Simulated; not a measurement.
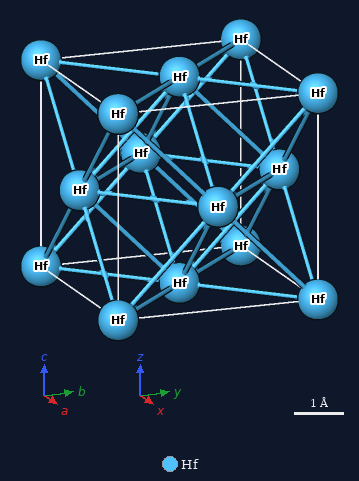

Solid Hf (Fm-3m): the cell is strained equally along x and y and separately along z, with the atoms kept at their fractional coordinates. x, y and z are the Cartesian axes of the input. The picture shows the reference cell. The picture is a ball-and-stick view of the conventional cell (4 times the calculation's cell), seen slightly off an axis. Lengths and directions refer to the drawn axes.

Level of theory: DFT r2SCAN, scalar-relativistic, plane waves, PAW. (plane-wave cutoff 500 eV; k-point mesh 18 × 18 × 18; occupations gaussian; smearing width 0.15 eV; no spin polarisation). Energies (free energies at the smearing named) are counted from the cell as listed in its source, which wasn't relaxed.

Input file:
```yaml
crystal:
  lattice:
    - [0.0, 2.22, 2.22]
    - [2.22, 0.0, 2.22]
    - [2.22, 2.22, 0.0]
  atoms:
    - { symbol: Hf, position: [0.0, 0.0, 0.0] }
basis:
  ecutwfc: 500
kpoints:
  mp_grid: { grid: [18, 18, 18] }
hamiltonian:
  xc: r2scan
scf:
  occupations: { method: gaussian, width: 0.15 }
output:
  forces: true
  stress: true
  eigenvalues: true
```

Command:
```bash
dft run input.yaml --threads 1 --pin off --max-ram 2560MiB --backend cpu --events-out ev --progress --plain --runs-dir out
```

Give the energy at each point on a grid with rows −0.080, −0.040, 0.000, 0.040, 0.080 and columns −0.080, −0.040, 0.000, 0.040, 0.080 (strain along x and y; strain along z).

Rows: strain along x and y; columns: strain along z; values in meV/atom.

```tsv
	−0.080	−0.040	0.000	0.040	0.080
−0.080	603	426	296	207	154
−0.040	279	161	85	46	37
0.000	99	32	0	1	30
0.040	34	12	19	54	115
0.080	63	81	124	190	279
```

In pairs of (strain along x and y; strain along z): the lowest computed point lies at (0.000, 0.000) (0 meV/atom), the highest at (−0.080, −0.080) (603 meV/atom). The valley is tilted: raising the in-plane strain is made harder by raising the strain along z. Over the ranges scanned the energy rises more along the first axis, the in-plane strain. The pressure runs from −15.5 GPa at (0.080, 0.080) to 44.0 GPa at (−0.080, −0.080).

Time and hardware: 25 of the runs behind this (r2SCAN single point) took 8.4 to 33 s of wall time each (median 24 s), on one thread of Arm Neoverse V1. The hosts were shared, so the times are rough. The program was a development build.
